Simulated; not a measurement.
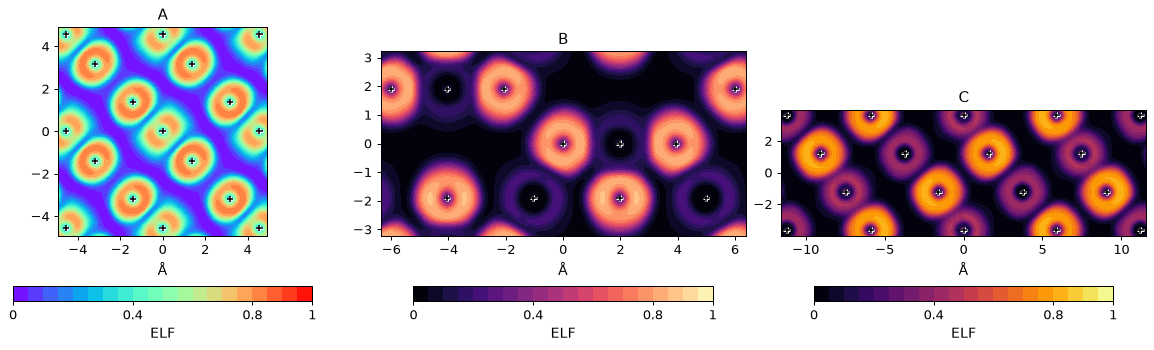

The ELF of 3 systems, each on a plane through atoms (crosses mark nuclei in the plane).

Computed with DFT, PAW plane waves, r2SCAN.

System 1: InGaO₃, the (110) plane of the conventional cell. Space group P6₃/mmc; not relaxed (largest force 0.4 eV/Å).

System 2: TlBiSe₂, the (110) plane of the conventional cell. Space group R-3m; built by placing these elements on a known structure type; not relaxed (largest force 0.5 eV/Å); computed pressure about 3 GPa in this cell.

```yaml
crystal:
  lattice:
    - [4.20505, 0.00000, 0.00000]
    - [-2.10252, 3.64168, 0.00000]
    - [0.00000, 0.00000, 22.41000]
  atoms:
    - { symbol: Tl, position: [0.33333, 0.66667, 0.16667] }
    - { symbol: Tl, position: [0.00000, 0.00000, 0.50000] }
    - { symbol: Tl, position: [0.66667, 0.33333, 0.83333] }
    - { symbol: Bi, position: [0.00000, 0.00000, 0.00000] }
    - { symbol: Bi, position: [0.66667, 0.33333, 0.33333] }
    - { symbol: Bi, position: [0.33333, 0.66667, 0.66667] }
    - { symbol: Se, position: [0.00000, 0.00000, 0.26240] }
    - { symbol: Se, position: [0.66667, 0.33333, 0.59573] }
    - { symbol: Se, position: [0.33333, 0.66667, 0.92907] }
    - { symbol: Se, position: [0.66667, 0.33333, 0.07093] }
    - { symbol: Se, position: [0.33333, 0.66667, 0.40427] }
    - { symbol: Se, position: [0.00000, 0.00000, 0.73760] }
```

System 3: OsO₂, the (001) plane of the conventional cell. Space group P4₂/mnm; built by placing these elements on a known structure type; not relaxed (largest force 0.8 eV/Å); computed pressure about 13 GPa in this cell; site moments Os: +0.4 μB and −0.4 μB in one cell of 6 atoms (antiferromagnetic in this solution, which needn't be the ground state, with nearest magnetic neighbours parallel and the sign changing further off); spin-polarised.

```yaml
crystal:
  lattice:
    - [4.56186, 0.00000, 0.00000]
    - [0.00000, 4.56186, 0.00000]
    - [0.00000, 0.00000, 2.99875]
  atoms:
    - { symbol: Os, position: [0.00000, 0.00000, 0.00000] }
    - { symbol: Os, position: [0.50000, 0.50000, 0.50000] }
    - { symbol: O, position: [0.30400, 0.30400, 0.00000] }
    - { symbol: O, position: [0.69600, 0.69600, 0.00000] }
    - { symbol: O, position: [0.80400, 0.19600, 0.50000] }
    - { symbol: O, position: [0.19600, 0.80400, 0.50000] }
```

### Which map belongs to which system?

Panel A is system 3, OsO₂: the plane holds Os and O. Os–O (1.96 Å): the ELF peaks at about 0.85 in the valence shell of O, 0.6 Å from its nucleus, and is about 0.20 at the midpoint (no shared electron pair shows on this line). Panel B is system 1, InGaO₃: the plane holds O, Ga and In. Ga–O (1.91 Å): the ELF peaks at about 0.80 in the valence shell of O, 0.6 Å from its nucleus, and is about 0.35 at the midpoint. Panel C is system 2, TlBiSe₂: the plane holds Tl, Bi and Se. Bi–Se (2.90 Å): the ELF is about 0.40 at the midpoint.

Cost: 3 timed runs behind this (inputs of 4 to 10 atoms) took 30 s to 3.3 min of wall time each, on one thread (processor not recorded). The program was a development build.
